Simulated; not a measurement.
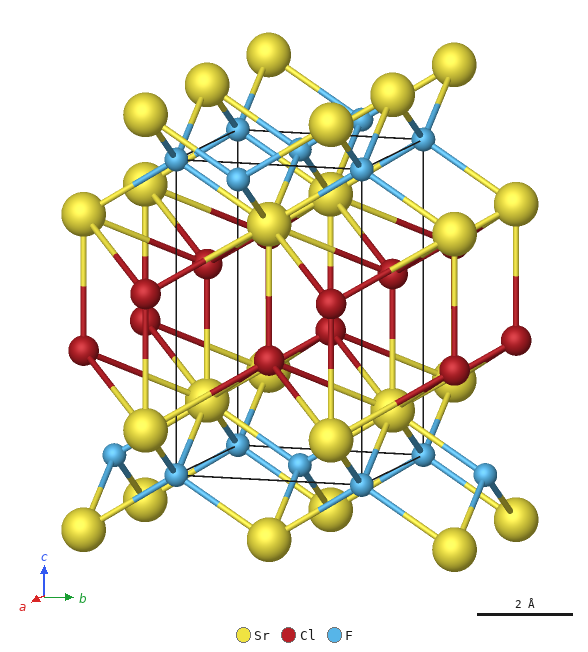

An orthographic ball-and-stick view of the structure, slightly off an axis. The conventional unit cell is outlined; an atom on or near a face, edge or corner is repeated at each equivalent position. The bonded neighbours beyond the faces are included. Cell: a = 4.130 Å, b = 4.130 Å, c = 6.755 Å, α = 90.00°, β = 90.00°, γ = 90.00°.

Give a description of the structure.

The material is SrClF. The structure has P4/nmm (No. 129) symmetry and a primitive tetragonal lattice. The arrangement is known as PbFCl type. Atoms per cell: 6 (2 Sr, 2 Cl, 2 F). The Sr atoms are each bonded to five Cl and four F (about 2.9 to 3.2 Å to Cl, 2.4 Å to F). The Cl atoms are each bonded to five Sr at about 2.9 to 3.2 Å. F is surrounded by four Sr in a distorted tetrahedral arrangement at about 2.4 Å. The bonds build a three-dimensional framework.

Provenance: a structure as deposited in the Crystallography Open Database. The cell was then strained or its atoms displaced on purpose. It was the input of a calculation with the program.

At this level of theory the cell isn't at rest (force components up to 0.8 eV/Å), so its distances can differ from those at equilibrium, the more so the softer the solid.

Time and hardware: the PBEsol single point behind this (6 atoms in its input) took 5.1 s of wall time on one thread (processor not recorded). The program was a development build.
